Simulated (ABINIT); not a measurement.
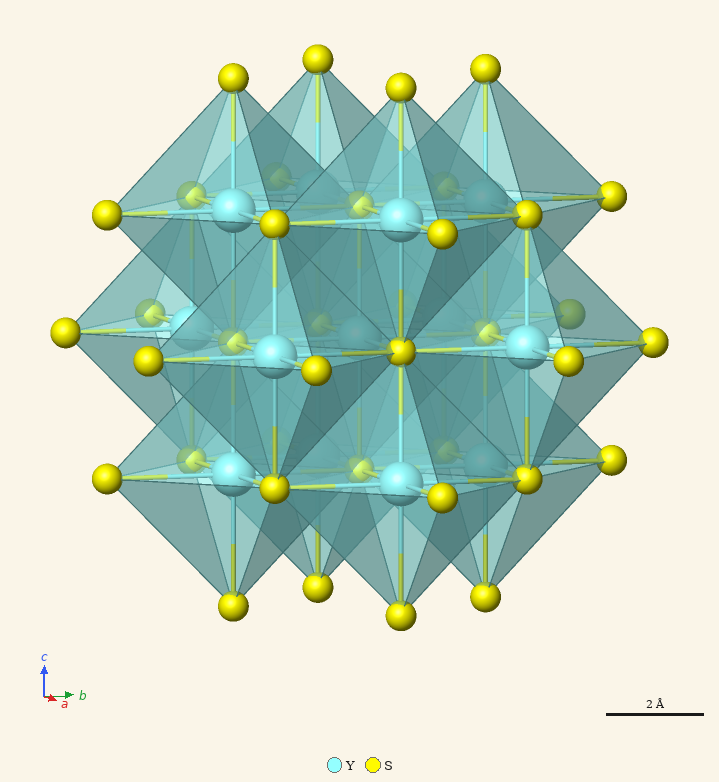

**Figure 1.** The structure as given in the input (polyhedral view of the cell 4 times as large as that of the calculation, set on its symmetry axes, seen slightly off an axis; polyhedra are completed across the faces of the cell). An atom can appear more than once, as a periodic image.

# YS: geometry relaxation (part 1 of 3)

The run: geometry relaxation of YS (Fm-3m, 2 atoms in the cell). Method and program: Kohn-Sham DFT of a periodic cell, LDA, PseudoDojo NC SR LDA v0.4 stringent, no spin polarisation (ABINIT 10.8.3).

The structure derives from an entry of the Crystallography Open Database.

Log
```
.Version 10.8.3 of ABINIT
 Symmetries : space group Fm -3 m (#225); Bravais cF (face-center cubic)
================================================================================
 Values of the parameters that define the memory need of the present run
     intxc =       0    ionmov =       2      iscf =       7    lmnmax =       6
     lnmax =       6     mgfft =      45  mpssoang =       3    mqgrid =    3001
     natom =       2  nloc_mem =       1    nspden =       1   nspinor =       1
    nsppol =       1      nsym =      48    n1xccc =    2501    ntypat =       2
    occopt =       3   xclevel =       1
       mpw =        3641          nfft =       91125          nkpt =          16
================================================================================
================================================================================

--------------------------------------------------------------------------------
------------- Echo of variables that govern the present computation ------------
--------------------------------------------------------------------------------
 -outvars: echo values of preprocessed input variables --------
            acell      7.3323396456E+00  7.3323396456E+00  7.3323396456E+00 Bohr
              amu      8.89058500E+01  3.20660000E+01
          chkprim           0
      chksymtnons           0
          dilatmx      1.08000000E+00
             ecut      3.60000000E+01 Hartree
           ecutsm      5.00000000E-01 Hartree
           ionmov           2
              ixc           7
         kptrlatt        6    0    0      0    6    0      0    0    6
          kptrlen      4.39940379E+01
            natom           2
            nband          13
            ngfft          45      45      45
             nkpt          16
            nstep          80
             nsym          48
            ntime          50
           ntypat           2
           occopt           3
          optcell           2
           prtden           0
        prtebands           0
           prteig           0
            prtwf           0
            rprim      0.0000000000E+00  7.0710678120E-01  7.0710678120E-01
                       7.0710678120E-01  0.0000000000E+00  7.0710678120E-01
                       7.0710678120E-01  7.0710678120E-01  0.0000000000E+00
          spgroup         225
           tolmxf      2.00000000E-05
           tolsym      1.00000000E-06
           tolvrs      1.00000000E-12
           tsmear      1.83746611E-03 Hartree
            typat      1  2
           xangst      2.7436500000E+00  2.7436500000E+00  2.7436500000E+00
                       0.0000000000E+00  0.0000000000E+00  0.0000000000E+00
            xcart      5.1847470854E+00  5.1847470854E+00  5.1847470854E+00
                       0.0000000000E+00  0.0000000000E+00  0.0000000000E+00
             xred      5.0000000000E-01  5.0000000000E-01  5.0000000000E-01
                       0.0000000000E+00  0.0000000000E+00  0.0000000000E+00
            znucl       39.00000   16.00000

================================================================================

 chkinp: Checking input parameters for consistency.

================================================================================
== DATASET  1 ==================================================================

--- !DatasetInfo
iteration_state: {dtset: 1, }
dimensions: {natom: 2, nkpt: 16, mband: 13, nsppol: 1, nspinor: 1, nspden: 1, mpw: 3641, }
cutoff_energies: {ecut:  36.0, pawecutdg:  -1.0, }
electrons: {nelect:   1.70000000E+01, charge:   0.00000000E+00, occopt:   3.00000000E+00, tsmear:   1.83746611E-03, }
meta: {optdriver: 0, ionmov: 2, optcell: 2, iscf: 7, paral_kgb: 0, }
...

 Exchange-correlation functional for the present dataset will be:
  LDA: Perdew-Wang 92 LSD fit to Ceperley-Alder data - ixc=7
  J.P.Perdew and Y.Wang, PRB 45, 13244 (1992)

 Real(R)+Recip(G) space primitive vectors, cartesian coordinates (Bohr,Bohr^-1):
 R(1)=  0.0000000  5.1847471  5.1847471  G(1)= -0.0964367  0.0964367  0.0964367
 R(2)=  5.1847471  0.0000000  5.1847471  G(2)=  0.0964367 -0.0964367  0.0964367
 R(3)=  5.1847471  5.1847471  0.0000000  G(3)=  0.0964367  0.0964367 -0.0964367
 Unit cell volume ucvol=  2.7874862E+02 bohr^3
 Angles (23,13,12)=  6.00000000E+01  6.00000000E+01  6.00000000E+01 degrees

 getcut: wavevector=  0.0000  0.0000  0.0000  ngfft=  45  45  45
         ecut(hartree)=     41.990   => boxcut(ratio)=   2.05717

--- Pseudopotential description ------------------------------------------------
- pspini: atom type   1  psp file is ./Y.upf
  39.00000  11.00000  180309                  znucl, zion, pspdat
12 -1012 2 -1 1724                            pspcod,pspxc,lmax,lloc,mmax
     nproj     2     2     2

- pspini: atom type   2  psp file is ./S.upf
  16.00000   6.00000  180309                  znucl, zion, pspdat
12 -1012 2 -1 1132                            pspcod,pspxc,lmax,lloc,mmax
     nproj     2     2     2

   4.61356209E+02                                ecore*ucvol(ha*bohr**3)
--------------------------------------------------------------------------------

================================================================================

=== [ionmov= 2] Broyden-Fletcher-Goldfarb-Shanno method (forces)
================================================================================

--- Iteration: ( 1/50) Internal Cycle: (1/1)
--------------------------------------------------------------------------------

---SELF-CONSISTENT-FIELD CONVERGENCE--------------------------------------------

--- !BeginCycle
iteration_state: {dtset: 1, itime: 1, icycle: 1, }
solver: {iscf: 7, nstep: 80, nline: 4, wfoptalg: 0, }
tolerances: {tolvrs: 1.00E-12, }
...

     iter   Etot(hartree)      deltaE(h)  residm     vres2
 ETOT  1  -52.046755915869    -5.205E+01 4.398E-02 1.185E+02
 ETOT  2  -52.076633816619    -2.988E-02 6.780E-03 2.669E+01
 ETOT  3  -52.079403486277    -2.770E-03 1.379E-03 5.024E-02
 ETOT  4  -52.079409332408    -5.846E-06 8.584E-04 1.447E-04
 ETOT  5  -52.079409352249    -1.984E-08 2.002E-04 7.249E-06
 ETOT  6  -52.079409353467    -1.218E-09 3.428E-04 1.394E-07
 ETOT  7  -52.079409353521    -5.326E-11 6.337E-05 7.474E-09
 ETOT  8  -52.079409353525    -4.931E-12 1.701E-04 2.901E-12
 ETOT  9  -52.079409353526    -2.629E-13 2.215E-05 1.335E-12
 ETOT 10  -52.079409353526    -6.040E-13 8.587E-05 4.166E-15

 At SCF step   10       vres2   =  4.17E-15 < tolvrs=  1.00E-12 =>converged.

 Cartesian components of stress tensor (hartree/bohr^3)
  sigma(1 1)=  1.34556364E-04  sigma(3 2)=  0.00000000E+00
  sigma(2 2)=  1.34556364E-04  sigma(3 1)=  0.00000000E+00
  sigma(3 3)=  1.34556364E-04  sigma(2 1)=  0.00000000E+00

--- !ResultsGS
iteration_state: {dtset: 1, itime: 1, icycle: 1, }
comment   : Summary of ground state results
lattice_vectors:
- [  0.0000000,   5.1847471,   5.1847471, ]
- [  5.1847471,   0.0000000,   5.1847471, ]
- [  5.1847471,   5.1847471,   0.0000000, ]
lattice_lengths: [   7.33234,    7.33234,    7.33234, ]
lattice_angles: [ 60.000,  60.000,  60.000, ] # degrees, (23, 13, 12)
lattice_volume:   2.7874862E+02
convergence: {deltae: -6.040E-13, res2:  4.166E-15, residm:  8.587E-05, diffor: null, }
etotal    :  -5.20794094E+01
entropy   :   0.00000000E+00
fermie    :   3.58769628E-01
cartesian_stress_tensor: # hartree/bohr^3
- [  1.34556364E-04,   0.00000000E+00,   0.00000000E+00, ]
- [  0.00000000E+00,   1.34556364E-04,   0.00000000E+00, ]
- [  0.00000000E+00,   0.00000000E+00,   1.34556364E-04, ]
pressure_GPa:  -3.9588E+00
xred      :
- [  5.0000E-01,   5.0000E-01,   5.0000E-01,  Y]
- [  0.0000E+00,   0.0000E+00,   0.0000E+00,  S]
cartesian_forces: # hartree/bohr
- [ -0.00000000E+00,  -0.00000000E+00,  -0.00000000E+00, ]
- [ -0.00000000E+00,  -0.00000000E+00,  -0.00000000E+00, ]
force_length_stats: {min:   0.00000000E+00, max:   0.00000000E+00, mean:   0.00000000E+00, }
...

 Integrated electronic density in atomic spheres:
 ------------------------------------------------
 Atom  Sphere_radius  Integrated_density
    1        2.00000          7.54261493
    2        2.00000          3.96578454

---OUTPUT-----------------------------------------------------------------------

 Cartesian coordinates (xcart) [bohr]
  5.18474708543892E+00  5.18474708543892E+00  5.18474708543892E+00
  0.00000000000000E+00  0.00000000000000E+00  0.00000000000000E+00
 Reduced coordinates (xred)
  5.00000000000000E-01  5.00000000000000E-01  5.00000000000000E-01
  0.00000000000000E+00  0.00000000000000E+00  0.00000000000000E+00
 Cartesian forces (fcart) [Ha/bohr]; max,rms= 0.00000E+00 0.00000E+00 (free atoms)
 -0.00000000000000E+00 -0.00000000000000E+00 -0.00000000000000E+00
 -0.00000000000000E+00 -0.00000000000000E+00 -0.00000000000000E+00
 Gradient of E wrt nuclear positions in reduced coordinates (gred)
  0.00000000000000E+00  0.00000000000000E+00  0.00000000000000E+00
  0.00000000000000E+00  0.00000000000000E+00  0.00000000000000E+00
 Scale of Primitive Cell (acell) [bohr]
  7.33233964556260E+00  7.33233964556260E+00  7.33233964556260E+00
 Real space primitive translations (rprimd) [bohr]
  0.00000000000000E+00  5.18474708543892E+00  5.18474708543892E+00
  5.18474708543892E+00  0.00000000000000E+00  5.18474708543892E+00
  5.18474708543892E+00  5.18474708543892E+00  0.00000000000000E+00
 Unitary Cell Volume (ucvol) [Bohr^3]=  2.78748618768148E+02
 Angles (23,13,12)= [degrees]
  6.00000000000000E+01  6.00000000000000E+01  6.00000000000000E+01
 Lengths [Bohr]
  7.33233964570210E+00  7.33233964570210E+00  7.33233964570210E+00
 Stress tensor in cartesian coordinates (strten) [Ha/bohr^3]
  1.34556363767988E-04  0.00000000000000E+00  0.00000000000000E+00
  0.00000000000000E+00  1.34556363767987E-04  0.00000000000000E+00
  0.00000000000000E+00  0.00000000000000E+00  1.34556363767989E-04
 Total energy (etotal) [Ha]= -5.20794093535264E+01

--- Iteration: ( 2/50) Internal Cycle: (1/1)
--------------------------------------------------------------------------------

---SELF-CONSISTENT-FIELD CONVERGENCE--------------------------------------------

--- !BeginCycle
iteration_state: {dtset: 1, itime: 2, icycle: 1, }
solver: {iscf: 7, nstep: 80, nline: 4, wfoptalg: 0, }
tolerances: {tolvrs: 1.00E-12, }
...

     iter   Etot(hartree)      deltaE(h)  residm     vres2
 ETOT  1  -52.079460588933    -5.208E+01 1.430E-04 4.613E+00
 ETOT  2  -52.079767625476    -3.070E-04 7.949E-05 2.784E-01
 ETOT  3  -52.079792933998    -2.531E-05 2.889E-05 3.534E-02
 ETOT  4  -52.079795950693    -3.017E-06 5.389E-05 5.093E-04
 ETOT  5  -52.079795988773    -3.808E-08 2.071E-05 4.931E-06
 ETOT  6  -52.079795989074    -3.013E-10 4.274E-05 4.471E-08
 ETOT  7  -52.079795989076    -1.755E-12 1.656E-05 2.766E-10
 ETOT  8  -52.079795989078    -1.947E-12 3.365E-05 1.810E-12
 ETOT  9  -52.079795989077     1.101E-12 1.291E-05 7.568E-15

 At SCF step    9       vres2   =  7.57E-15 < tolvrs=  1.00E-12 =>converged.

 Cartesian components of stress tensor (hartree/bohr^3)
  sigma(1 1)=  9.50499044E-05  sigma(3 2)=  0.00000000E+00
  sigma(2 2)=  9.50499044E-05  sigma(3 1)=  0.00000000E+00
  sigma(3 3)=  9.50499044E-05  sigma(2 1)=  0.00000000E+00

--- !ResultsGS
iteration_state: {dtset: 1, itime: 2, icycle: 1, }
comment   : Summary of ground state results
lattice_vectors:
- [  0.0000000,   5.1638179,   5.1638179, ]
- [  5.1638179,   0.0000000,   5.1638179, ]
- [  5.1638179,   5.1638179,   0.0000000, ]
lattice_lengths: [   7.30274,    7.30274,    7.30274, ]
lattice_angles: [ 60.000,  60.000,  60.000, ] # degrees, (23, 13, 12)
lattice_volume:   2.7538656E+02
convergence: {deltae:  1.101E-12, res2:  7.568E-15, residm:  1.291E-05, diffor: null, }
etotal    :  -5.20797960E+01
entropy   :   0.00000000E+00
fermie    :   3.63566525E-01
cartesian_stress_tensor: # hartree/bohr^3
- [  9.50499044E-05,   0.00000000E+00,   0.00000000E+00, ]
- [  0.00000000E+00,   9.50499044E-05,   0.00000000E+00, ]
- [  0.00000000E+00,   0.00000000E+00,   9.50499044E-05, ]
pressure_GPa:  -2.7965E+00
xred      :
- [  5.0000E-01,   5.0000E-01,   5.0000E-01,  Y]
- [  0.0000E+00,   0.0000E+00,   0.0000E+00,  S]
cartesian_forces: # hartree/bohr
- [ -0.00000000E+00,  -0.00000000E+00,  -0.00000000E+00, ]
- [ -0.00000000E+00,  -0.00000000E+00,  -0.00000000E+00, ]
force_length_stats: {min:   0.00000000E+00, max:   0.00000000E+00, mean:   0.00000000E+00, }
...

 Integrated electronic density in atomic spheres:
 ------------------------------------------------
 Atom  Sphere_radius  Integrated_density
    1        2.00000          7.52223426
    2        2.00000          3.97572499

---OUTPUT-----------------------------------------------------------------------

 Cartesian coordinates (xcart) [bohr]
  5.16381786399272E+00  5.16381786399272E+00  5.16381786399272E+00
  0.00000000000000E+00  0.00000000000000E+00  0.00000000000000E+00
 Reduced coordinates (xred)
  5.00000000000000E-01  5.00000000000000E-01  5.00000000000000E-01
  0.00000000000000E+00  0.00000000000000E+00  0.00000000000000E+00
 Cartesian forces (fcart) [Ha/bohr]; max,rms= 0.00000E+00 0.00000E+00 (free atoms)
 -0.00000000000000E+00 -0.00000000000000E+00 -0.00000000000000E+00
 -0.00000000000000E+00 -0.00000000000000E+00 -0.00000000000000E+00
 Gradient of E wrt nuclear positions in reduced coordinates (gred)
  0.00000000000000E+00  0.00000000000000E+00  0.00000000000000E+00
  0.00000000000000E+00  0.00000000000000E+00  0.00000000000000E+00
 Scale of Primitive Cell (acell) [bohr]
  7.30274125688297E+00  7.30274125688297E+00  7.30274125688297E+00
 Real space primitive translations (rprimd) [bohr]
  0.00000000000000E+00  5.16381786399272E+00  5.16381786399272E+00
  5.16381786399272E+00  0.00000000000000E+00  5.16381786399272E+00
  5.16381786399272E+00  5.16381786399272E+00  0.00000000000000E+00
 Unitary Cell Volume (ucvol) [Bohr^3]=  2.75386560904053E+02
 Angles (23,13,12)= [degrees]
  6.00000000000000E+01  6.00000000000000E+01  6.00000000000000E+01
 Lengths [Bohr]
  7.30274125688297E+00  7.30274125688297E+00  7.30274125688297E+00
 Stress tensor in cartesian coordinates (strten) [Ha/bohr^3]
  9.50499044121075E-05  0.00000000000000E+00  0.00000000000000E+00
  0.00000000000000E+00  9.50499044121110E-05  0.00000000000000E+00
  0.00000000000000E+00  0.00000000000000E+00  9.50499044121101E-05
 Total energy (etotal) [Ha]= -5.20797959890768E+01

 Difference of energy with previous step (new-old):
           Absolute (Ha)=-3.86636E-04
           Relative     =-7.42393E-06

--- Iteration: ( 3/50) Internal Cycle: (1/1)
--------------------------------------------------------------------------------

---SELF-CONSISTENT-FIELD CONVERGENCE--------------------------------------------

--- !BeginCycle
iteration_state: {dtset: 1, itime: 3, icycle: 1, }
solver: {iscf: 7, nstep: 80, nline: 4, wfoptalg: 0, }
tolerances: {tolvrs: 1.00E-12, }
...

     iter   Etot(hartree)      deltaE(h)  residm     vres2
 ETOT  1  -52.078367686613    -5.208E+01 1.193E-02 2.461E+01
 ETOT  2  -52.079988448661    -1.621E-03 7.407E-03 1.605E+00
 ETOT  3  -52.080133807378    -1.454E-04 5.971E-05 1.783E-01
 ETOT  4  -52.080148791772    -1.498E-05 3.313E-04 2.354E-03
 ETOT  5  -52.080148960845    -1.691E-07 1.688E-05 2.039E-05
 ETOT  6  -52.080148962017    -1.172E-09 2.377E-04 2.591E-07
 ETOT  7  -52.080148962037    -2.014E-11 7.405E-06 1.757E-09
 ETOT  8  -52.080148962036     1.044E-12 1.079E-04 8.679E-12
 ETOT  9  -52.080148962035     8.384E-13 4.399E-06 2.672E-14

 At SCF step    9       vres2   =  2.67E-14 < tolvrs=  1.00E-12 =>converged.

 Cartesian components of stress tensor (hartree/bohr^3)
  sigma(1 1)= -5.53117295E-06  sigma(3 2)=  0.00000000E+00
  sigma(2 2)= -5.53117295E-06  sigma(3 1)=  0.00000000E+00
  sigma(3 3)= -5.53117295E-06  sigma(2 1)=  0.00000000E+00
```

The LDA cell relaxation behind this (2 atoms in its input) needed 2.4 min (wall time) on one thread of Intel Xeon Platinum 8259CL (Skylake/Cascade Lake). The command was `abinit run.abi > log 2>&1`. The host was shared, so the time is rough.
